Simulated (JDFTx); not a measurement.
# Geometry relaxation of I (part 2 of 3)

Continued. System: I (Fmmm, 1 atom in the cell). Method: Kohn-Sham DFT of a periodic cell, SCAN, SG15-PBE-1.2, no spin polarisation (JDFTx 1.7.0 (patched build)); cutoff 1088.45 eV, 3×3×3 k-mesh, fermi-dirac of 0.05 eV. The structure derives from a Materials Project entry. The settings are looser than a standard set-up, so the numbers are not reference values.

Geometry of the input (Å; fractional positions):
```
0.0000  2.3656  3.9098
2.1922  0.0000  3.9098
2.1922  2.3656  0.0000
I  0.0000  0.0000  0.0000
```

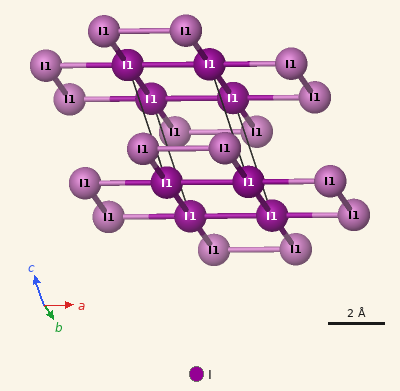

Figure 1. The geometry at step 3 of the log (ball-and-stick view of the reduced cell, seen at an oblique angle; neighbours outside the cell are drawn fainter; atoms are numbered from 1 in the order of the input).

### The program's output, continued
```
Setting wave functions to eigenvectors of Hamiltonian
# Lattice vectors:
R =
[            0      4.01692      4.01692  ]
[      4.23681            0      4.23681  ]
[      7.40992      7.40992            0  ]
unit cell volume = 252.218

# Strain tensor in Cartesian coordinates:
[   -0.0303726            0            0  ]
[            0   -0.0522385            0  ]
[            0            0   0.00289531  ]

# Stress tensor in Cartesian coordinates [Eh/a0^3]:
[ -6.13955e-05            0            0  ]
[            0 -2.35442e-05            0  ]
[            0            0 -1.04353e-05  ]

# Ionic positions in lattice coordinates:
ion I   0.000000000000000   0.000000000000000   0.000000000000000 1

# Forces in Cartesian coordinates:
force I   0.000000000000000  -0.000000000000000   0.000000000000000 1

# Energy components:
   Eewald =      -63.7347225215009772
       EH =       25.6879906167726944
     Eloc =      -75.3717268168591090
      Enl =      -18.7661077933686897
      Exc =       -9.5088681806716782
       KE =       42.6749240198440489
-------------------------------------
     Etot =      -99.0185106757837161
       TS =        0.0002637875723654
-------------------------------------
        F =      -99.0187744633560811

LatticeMinimize: Iter:   2  F: -99.018774463356081  |grad|_K:  2.586e-03  alpha:  1.000e+00  linmin:  7.574e-01

-------- Electronic minimization -----------
Will mix electronic and kinetic density at each iteration.
	FillingsUpdate:  mu: +0.338141491  nElectrons: 17.000000
	FillingsUpdate:  mu: +0.316391715  nElectrons: 17.000000
SCF: Cycle:  0   F: -99.016908766073257   dF: -9.285e-03   |Residual|: 3.018e-01   |deigs|: 7.321e-04
	FillingsUpdate:  mu: +0.321340218  nElectrons: 17.000000
SCF: Cycle:  1   F: -99.018465616300517   dF: -1.557e-03   |Residual|: 1.551e-01   |deigs|: 1.112e-02
	FillingsUpdate:  mu: +0.325134437  nElectrons: 17.000000
[... 8 further cycles ...]
SCF: Cycle: 10   F: -99.018889053682287   dF: -5.651e-10   |Residual|: 2.439e-05   |deigs|: 2.968e-06
	FillingsUpdate:  mu: +0.324304524  nElectrons: 17.000000
SCF: Cycle: 11   F: -99.018889053874489   dF: -1.922e-10   |Residual|: 5.086e-06   |deigs|: 3.531e-06
SCF: Converged (|Delta E|<1.000000e-09 for 2 iters).

Setting wave functions to eigenvectors of Hamiltonian
# Lattice vectors:
R =
[            0        4.065        4.065  ]
[      4.25528            0      4.25528  ]
[      7.42533      7.42533            0  ]
unit cell volume = 256.883

# Strain tensor in Cartesian coordinates:
[   -0.0187654            0            0  ]
[            0   -0.0481077            0  ]
[            0            0   0.00498092  ]

# Stress tensor in Cartesian coordinates [Eh/a0^3]:
[ -1.09405e-05            0            0  ]
[            0  1.87512e-05            0  ]
[            0            0 -7.71941e-06  ]

# Ionic positions in lattice coordinates:
ion I   0.000000000000000   0.000000000000000   0.000000000000000 1

# Forces in Cartesian coordinates:
force I  -0.000000000000000   0.000000000000000  -0.000000000000000 1

# Energy components:
   Eewald =      -63.4166496209963952
       EH =       25.8544996781866772
     Eloc =      -75.8488948313915756
      Enl =      -18.7689801252568493
      Exc =       -9.5030009168871175
       KE =       42.6644175572817659
-------------------------------------
     Etot =      -99.0186082590634982
       TS =        0.0002807948109838
-------------------------------------
        F =      -99.0188890538744886

LatticeMinimize: Iter:   3  F: -99.018889053874489  |grad|_K:  9.117e-04  alpha:  1.000e+00  linmin: -2.195e-01

-------- Electronic minimization -----------
Will mix electronic and kinetic density at each iteration.
	FillingsUpdate:  mu: +0.324304524  nElectrons: 17.000000
	FillingsUpdate:  mu: +0.322936859  nElectrons: 17.000000
SCF: Cycle:  0   F: -99.018756370214589   dF: -1.388e-03   |Residual|: 4.385e-02   |deigs|: 1.138e-04
	FillingsUpdate:  mu: +0.323688879  nElectrons: 17.000000
SCF: Cycle:  1   F: -99.018901082216289   dF: -1.447e-04   |Residual|: 2.139e-02   |deigs|: 7.549e-04
	FillingsUpdate:  mu: +0.324340788  nElectrons: 17.000000
[... 6 further cycles ...]
SCF: Cycle:  8   F: -99.018911608691312   dF: -5.708e-10   |Residual|: 1.041e-05   |deigs|: 1.152e-06
	FillingsUpdate:  mu: +0.324440423  nElectrons: 17.000000
SCF: Cycle:  9   F: -99.018911608869018   dF: -1.777e-10   |Residual|: 6.787e-06   |deigs|: 1.106e-06
SCF: Converged (|Delta E|<1.000000e-09 for 2 iters).

Setting wave functions to eigenvectors of Hamiltonian
# Lattice vectors:
R =
[            0      4.07347      4.07347  ]
[      4.24058            0      4.24058  ]
[      7.43603      7.43603            0  ]
unit cell volume = 256.898

# Strain tensor in Cartesian coordinates:
[    -0.016722            0            0  ]
[            0   -0.0513967            0  ]
[            0            0   0.00642931  ]

# Stress tensor in Cartesian coordinates [Eh/a0^3]:
[  -1.2105e-05            0            0  ]
[            0  1.22191e-05            0  ]
[            0            0 -6.57346e-06  ]

# Ionic positions in lattice coordinates:
ion I   0.000000000000000   0.000000000000000   0.000000000000000 1

# Forces in Cartesian coordinates:
force I   0.000000000000000  -0.000000000000000  -0.000000000000000 1

# Energy components:
   Eewald =      -63.3883874634251967
       EH =       25.8819275034175895
     Eloc =      -75.9051539027700954
      Enl =      -18.7687202989405151
      Exc =       -9.5034084670473931
       KE =       42.6651223804641404
-------------------------------------
     Etot =      -99.0186202483014597
       TS =        0.0002913605675612
-------------------------------------
        F =      -99.0189116088690184

LatticeMinimize: Iter:   4  F: -99.018911608869018  |grad|_K:  7.286e-04  alpha:  1.000e+00  linmin: -9.749e-01

-------- Electronic minimization -----------
Will mix electronic and kinetic density at each iteration.
	FillingsUpdate:  mu: +0.324440423  nElectrons: 17.000000
	FillingsUpdate:  mu: +0.319135604  nElectrons: 17.000000
SCF: Cycle:  0   F: -99.018152636832056   dF: -5.726e-03   |Residual|: 1.033e-01   |deigs|: 4.269e-04
	FillingsUpdate:  mu: +0.320601541  nElectrons: 17.000000
SCF: Cycle:  1   F: -99.018888076721595   dF: -7.354e-04   |Residual|: 5.100e-02   |deigs|: 2.729e-03
	FillingsUpdate:  mu: +0.322295935  nElectrons: 17.000000
[... 7 further cycles ...]
SCF: Cycle:  9   F: -99.018945614519879   dF: -8.289e-10   |Residual|: 1.209e-05   |deigs|: 3.786e-06
	FillingsUpdate:  mu: +0.322453411  nElectrons: 17.000000
SCF: Cycle: 10   F: -99.018945614788677   dF: -2.688e-10   |Residual|: 4.406e-06   |deigs|: 1.889e-06
SCF: Converged (|Delta E|<1.000000e-09 for 2 iters).

Setting wave functions to eigenvectors of Hamiltonian
# Lattice vectors:
R =
[            0      4.09774      4.09774  ]
[       4.2161            0       4.2161  ]
[       7.4597       7.4597            0  ]
unit cell volume = 257.755

# Strain tensor in Cartesian coordinates:
[   -0.0108627            0            0  ]
[            0   -0.0568715            0  ]
[            0            0   0.00963223  ]

# Stress tensor in Cartesian coordinates [Eh/a0^3]:
[ -7.29987e-06            0            0  ]
[            0  8.01086e-06            0  ]
[            0            0 -4.09832e-06  ]

# Ionic positions in lattice coordinates:
ion I   0.000000000000000   0.000000000000000   0.000000000000000 1

# Forces in Cartesian coordinates:
force I  -0.000000000000000   0.000000000000000  -0.000000000000000 1

# Energy components:
   Eewald =      -63.2780316180523243
       EH =       25.9644139540551890
     Eloc =      -76.0978295896052117
      Enl =      -18.7687122459133278
      Exc =       -9.5031864745154113
       KE =       42.6647110532907519
-------------------------------------
     Etot =      -99.0186349207403396
       TS =        0.0003106940483343
-------------------------------------
        F =      -99.0189456147886773

LatticeMinimize: Iter:   5  F: -99.018945614788677  |grad|_K:  4.600e-04  alpha:  1.000e+00  linmin: -9.983e-01

-------- Electronic minimization -----------
Will mix electronic and kinetic density at each iteration.
	FillingsUpdate:  mu: +0.322453411  nElectrons: 17.000000
	FillingsUpdate:  mu: +0.317888606  nElectrons: 17.000000
SCF: Cycle:  0   F: -99.017595212045990   dF: -1.588e-02   |Residual|: 1.614e-01   |deigs|: 1.111e-03
	FillingsUpdate:  mu: +0.317276906  nElectrons: 17.000000
SCF: Cycle:  1   F: -99.018732784952888   dF: -1.138e-03   |Residual|: 8.186e-02   |deigs|: 4.109e-03
	FillingsUpdate:  mu: +0.319705426  nElectrons: 17.000000
[... 8 further cycles ...]
SCF: Cycle: 10   F: -99.018972259548349   dF: -6.540e-10   |Residual|: 9.059e-06   |deigs|: 2.615e-06
	FillingsUpdate:  mu: +0.320004278  nElectrons: 17.000000
SCF: Cycle: 11   F: -99.018972259718808   dF: -1.705e-10   |Residual|: 2.875e-06   |deigs|: 1.128e-06
SCF: Converged (|Delta E|<1.000000e-09 for 2 iters).

Setting wave functions to eigenvectors of Hamiltonian
# Lattice vectors:
R =
[            0      4.13618      4.13618  ]
[      4.17524            0      4.17524  ]
[      7.49797      7.49797            0  ]
unit cell volume = 258.973

# Strain tensor in Cartesian coordinates:
[  -0.00158497            0            0  ]
[            0   -0.0660125            0  ]
[            0            0    0.0148131  ]

# Stress tensor in Cartesian coordinates [Eh/a0^3]:
[ -3.00525e-06            0            0  ]
[            0  1.28452e-06            0  ]
[            0            0 -8.81666e-07  ]

# Ionic positions in lattice coordinates:
ion I   0.000000000000000   0.000000000000000   0.000000000000000 1

# Forces in Cartesian coordinates:
force I  -0.000000000000000   0.000000000000000  -0.000000000000000 1

# Energy components:
   Eewald =      -63.1113253156212437
       EH =       26.0919252425151882
     Eloc =      -76.3920533458690727
      Enl =      -18.7686308974564398
      Exc =       -9.5030536890704909
       KE =       42.6644971236377089
-------------------------------------
     Etot =      -99.0186408818643429
       TS =        0.0003313778544604
-------------------------------------
        F =      -99.0189722597188080

LatticeMinimize: Iter:   6  F: -99.018972259718808  |grad|_K:  1.350e-04  alpha:  1.000e+00  linmin: -9.245e-01

-------- Electronic minimization -----------
Will mix electronic and kinetic density at each iteration.
	FillingsUpdate:  mu: +0.320004278  nElectrons: 17.000000
	FillingsUpdate:  mu: +0.315421642  nElectrons: 17.000000
SCF: Cycle:  0   F: -99.018651895427382   dF: -1.863e-03   |Residual|: 7.988e-02   |deigs|: 1.383e-04
	FillingsUpdate:  mu: +0.316326610  nElectrons: 17.000000
SCF: Cycle:  1   F: -99.018941137035711   dF: -2.892e-04   |Residual|: 4.075e-02   |deigs|: 2.596e-03
	FillingsUpdate:  mu: +0.317362871  nElectrons: 17.000000
[... 7 further cycles ...]
SCF: Cycle:  9   F: -99.018972843197858   dF: -4.456e-10   |Residual|: 6.933e-06   |deigs|: 1.378e-06
	FillingsUpdate:  mu: +0.317316963  nElectrons: 17.000000
SCF: Cycle: 10   F: -99.018972843343832   dF: -1.460e-10   |Residual|: 5.432e-06   |deigs|: 5.057e-07
SCF: Converged (|Delta E|<1.000000e-09 for 2 iters).

Setting wave functions to eigenvectors of Hamiltonian
# Lattice vectors:
R =
[            0      4.15555      4.15555  ]
[      4.16689            0      4.16689  ]
[      7.50804      7.50804            0  ]
unit cell volume = 260.014

# Strain tensor in Cartesian coordinates:
[   0.00309098            0            0  ]
[            0   -0.0678797            0  ]
[            0            0    0.0161748  ]

# Stress tensor in Cartesian coordinates [Eh/a0^3]:
[  5.77131e-06            0            0  ]
[            0  6.88751e-06            0  ]
[            0            0 -1.08847e-07  ]

# Ionic positions in lattice coordinates:
ion I   0.000000000000000   0.000000000000000   0.000000000000000 1

# Forces in Cartesian coordinates:
force I  -0.000000000000000   0.000000000000000  -0.000000000000000 1

# Energy components:
   Eewald =      -63.0266354314804502
       EH =       26.1439880240594995
     Eloc =      -76.5275929591503541
      Enl =      -18.7690884353306018
      Exc =       -9.5020550311557841
       KE =       42.6627458208353545
-------------------------------------
     Etot =      -99.0186380122223255
       TS =        0.0003348311215047
-------------------------------------
        F =      -99.0189728433438319

LatticeMinimize: Iter:   7  F: -99.018972843343832  |grad|_K:  3.599e-04  alpha:  1.000e+00  linmin:  2.771e-01

-------- Electronic minimization -----------
Will mix electronic and kinetic density at each iteration.
	FillingsUpdate:  mu: +0.317316963  nElectrons: 17.000000
	FillingsUpdate:  mu: +0.320639171  nElectrons: 17.000000
SCF: Cycle:  0   F: -99.018922120175461   dF: -3.179e-04   |Residual|: 5.290e-02   |deigs|: 2.321e-05
	FillingsUpdate:  mu: +0.319990274  nElectrons: 17.000000
SCF: Cycle:  1   F: -99.018960825627033   dF: -3.871e-05   |Residual|: 2.762e-02   |deigs|: 1.872e-03
	FillingsUpdate:  mu: +0.319506882  nElectrons: 17.000000
[... 7 further cycles ...]
SCF: Cycle:  9   F: -99.018974588912954   dF: -2.752e-10   |Residual|: 6.545e-06   |deigs|: 5.627e-07
	FillingsUpdate:  mu: +0.319707316  nElectrons: 17.000000
SCF: Cycle: 10   F: -99.018974588975894   dF: -6.294e-11   |Residual|: 5.874e-06   |deigs|: 7.521e-07
SCF: Converged (|Delta E|<1.000000e-09 for 2 iters).

Setting wave functions to eigenvectors of Hamiltonian
# Lattice vectors:
R =
[            0      4.14966      4.14966  ]
[       4.1594            0       4.1594  ]
[      7.50843      7.50843            0  ]
unit cell volume = 259.192

# Strain tensor in Cartesian coordinates:
[   0.00166984            0            0  ]
[            0   -0.0695566            0  ]
[            0            0    0.0162278  ]

# Stress tensor in Cartesian coordinates [Eh/a0^3]:
[ -2.73927e-06            0            0  ]
[            0 -1.83405e-06            0  ]
[            0            0 -1.66753e-07  ]

# Ionic positions in lattice coordinates:
ion I   0.000000000000000   0.000000000000000   0.000000000000000 1

# Forces in Cartesian coordinates:
force I   0.000000000000000  -0.000000000000000   0.000000000000000 1

# Energy components:
   Eewald =      -63.0726711743037072
       EH =       26.1235428354099177
     Eloc =      -76.4625199626138823
      Enl =      -18.7685498239999653
      Exc =       -9.5031715625331525
       KE =       42.6647301708857043
-------------------------------------
     Etot =      -99.0186395171550799
       TS =        0.0003350718208177
-------------------------------------
        F =      -99.0189745889758939

LatticeMinimize: Iter:   8  F: -99.018974588975894  |grad|_K:  1.318e-04  alpha:  1.000e+00  linmin:  9.486e-01

-------- Electronic minimization -----------
Will mix electronic and kinetic density at each iteration.
	FillingsUpdate:  mu: +0.319707316  nElectrons: 17.000000
	FillingsUpdate:  mu: +0.318812346  nElectrons: 17.000000
SCF: Cycle:  0   F: -99.018971100136611   dF: -1.911e-05   |Residual|: 1.371e-02   |deigs|: 1.451e-06
	FillingsUpdate:  mu: +0.318999835  nElectrons: 17.000000
SCF: Cycle:  1   F: -99.018973943382136   dF: -2.843e-06   |Residual|: 7.136e-03   |deigs|: 4.931e-04
	FillingsUpdate:  mu: +0.319144396  nElectrons: 17.000000
[... 5 further cycles ...]
SCF: Cycle:  7   F: -99.018974871043611   dF: -3.231e-10   |Residual|: 1.154e-05   |deigs|: 2.004e-06
	FillingsUpdate:  mu: +0.319100886  nElectrons: 17.000000
SCF: Cycle:  8   F: -99.018974871278232   dF: -2.346e-10   |Residual|: 2.110e-06   |deigs|: 1.368e-06
SCF: Converged (|Delta E|<1.000000e-09 for 2 iters).

Setting wave functions to eigenvectors of Hamiltonian
# Lattice vectors:
R =
[            0      4.15177      4.15177  ]
[       4.1605            0       4.1605  ]
[      7.50879      7.50879            0  ]
unit cell volume = 259.406

# Strain tensor in Cartesian coordinates:
[   0.00217904            0            0  ]
[            0   -0.0693088            0  ]
[            0            0    0.0162772  ]

# Stress tensor in Cartesian coordinates [Eh/a0^3]:
[ -6.06336e-07            0            0  ]
[            0  1.93175e-07            0  ]
[            0            0 -1.37143e-07  ]

# Ionic positions in lattice coordinates:
ion I   0.000000000000000   0.000000000000000   0.000000000000000 1

# Forces in Cartesian coordinates:
force I   0.000000000000000  -0.000000000000000  -0.000000000000000 1

# Energy components:
   Eewald =      -63.0595552668521080
       EH =       26.1299873825762745
     Eloc =      -76.4817373548532231
      Enl =      -18.7686797253450131
      Exc =       -9.5028981041519138
       KE =       42.6642433342729959
-------------------------------------
     Etot =      -99.0186397343529876
       TS =        0.0003351369252458
-------------------------------------
        F =      -99.0189748712782318

LatticeMinimize: Iter:   9  F: -99.018974871278232  |grad|_K:  2.601e-05  alpha:  1.000e+00  linmin: -7.027e-01

-------- Electronic minimization -----------
Will mix electronic and kinetic density at each iteration.
	FillingsUpdate:  mu: +0.319100886  nElectrons: 17.000000
	FillingsUpdate:  mu: +0.318963986  nElectrons: 17.000000
SCF: Cycle:  0   F: -99.018974516534470   dF: -1.753e-06   |Residual|: 1.989e-03   |deigs|: 1.300e-07
	FillingsUpdate:  mu: +0.318998219  nElectrons: 17.000000
SCF: Cycle:  1   F: -99.018974864086132   dF: -3.476e-07   |Residual|: 1.226e-03   |deigs|: 6.652e-05
	FillingsUpdate:  mu: +0.319031718  nElectrons: 17.000000
[... 3 further cycles ...]
SCF: Cycle:  5   F: -99.018974895378150   dF: -8.213e-10   |Residual|: 1.618e-05   |deigs|: 2.459e-06
	FillingsUpdate:  mu: +0.319027990  nElectrons: 17.000000
SCF: Cycle:  6   F: -99.018974895618456   dF: -2.403e-10   |Residual|: 9.713e-06   |deigs|: 5.932e-07
SCF: Converged (|Delta E|<1.000000e-09 for 2 iters).

Setting wave functions to eigenvectors of Hamiltonian
# Lattice vectors:
R =
[            0      4.15236      4.15236  ]
[      4.16021            0      4.16021  ]
[       7.5091       7.5091            0  ]
unit cell volume = 259.434

# Strain tensor in Cartesian coordinates:
[   0.00232018            0            0  ]
[            0   -0.0693753            0  ]
[            0            0    0.0163193  ]

# Stress tensor in Cartesian coordinates [Eh/a0^3]:
[ -3.51434e-07            0            0  ]
[            0  3.75582e-07            0  ]
[            0            0 -9.79272e-08  ]

# Ionic positions in lattice coordinates:
ion I   0.000000000000000   0.000000000000000   0.000000000000000 1

# Forces in Cartesian coordinates:
force I   0.000000000000000  -0.000000000000000  -0.000000000000000 1

# Energy components:
   Eewald =      -63.0571385821215884
       EH =       26.1315017677395005
     Eloc =      -76.4856354471159108
      Enl =      -18.7686969114440423
      Exc =       -9.5028718000012820
       KE =       42.6642012918308140
-------------------------------------
     Etot =      -99.0186396811125178
       TS =        0.0003352145059319
-------------------------------------
        F =      -99.0189748956184559

LatticeMinimize: Iter:  10  F: -99.018974895618456  |grad|_K:  2.092e-05  alpha:  1.000e+00  linmin: -9.402e-01
LatticeMinimize: Converged (|Delta F|<1.000000e-06 for 2 iters).

Dumping 'run.eigStats' ...
	eMin: -1.367162 at state 6 ( [ +0.333333 +0.333333 +0.000000 ] spin 0 )
	HOMO: +0.314636 at state 6 ( [ +0.333333 +0.333333 +0.000000 ] spin 0 )
	mu  : +0.319028
	LUMO: +0.319601 at state 0 ( [ +0.000000 +0.000000 +0.000000 ] spin 0 )
	eMax: +0.861751 at state 2 ( [ +0.000000 +0.333333 +0.333333 ] spin 0 )
	HOMO-LUMO gap: +0.004965
	Optical gap  : +0.140701 at state 0 ( [ +0.000000 +0.000000 +0.000000 ] spin 0 )
Done!
```

### Trajectory as extended XYZ (Å, eV, eV/Å), 11 frames, from step=0 to step=10
```
1
Lattice="0.0000 2.3656 3.9098 2.1922 0.0000 3.9098 2.1922 2.3656 0.0000" Properties=species:S:1:pos:R:3:forces:R:3 step=0 energy=-2694.39438
I     0.0000    0.0000    0.0000    0.0000   0.0000   0.0000
1
Lattice="0.0000 2.3458 3.9114 2.1811 0.0000 3.9114 2.1811 2.3458 0.0000" Properties=species:S:1:pos:R:3:forces:R:3 step=1 energy=-2694.40897
I     0.0000    0.0000    0.0000    0.0000   0.0000   0.0000
1
Lattice="0.0000 2.2420 3.9212 2.1257 0.0000 3.9212 2.1257 2.2420 0.0000" Properties=species:S:1:pos:R:3:forces:R:3 step=2 energy=-2694.43812
I     0.0000    0.0000    0.0000    0.0000   0.0000   0.0000
1
Lattice="0.0000 2.2518 3.9293 2.1511 0.0000 3.9293 2.1511 2.2518 0.0000" Properties=species:S:1:pos:R:3:forces:R:3 step=3 energy=-2694.44124
I     0.0000    0.0000    0.0000    0.0000   0.0000   0.0000
1
Lattice="0.0000 2.2440 3.9350 2.1556 0.0000 3.9350 2.1556 2.2440 0.0000" Properties=species:S:1:pos:R:3:forces:R:3 step=4 energy=-2694.44185
I     0.0000    0.0000    0.0000    0.0000   0.0000   0.0000
1
Lattice="0.0000 2.2311 3.9475 2.1684 0.0000 3.9475 2.1684 2.2311 0.0000" Properties=species:S:1:pos:R:3:forces:R:3 step=5 energy=-2694.44277
I     0.0000    0.0000    0.0000    0.0000   0.0000   0.0000
```

Run time: a run of the SCAN cell relaxation behind this took 10 min of wall time on one thread of Intel Xeon 6975P-C (Granite Rapids). Command: `jdftx -c 1 -i I.in -o I.out`. The host was shared with other jobs.
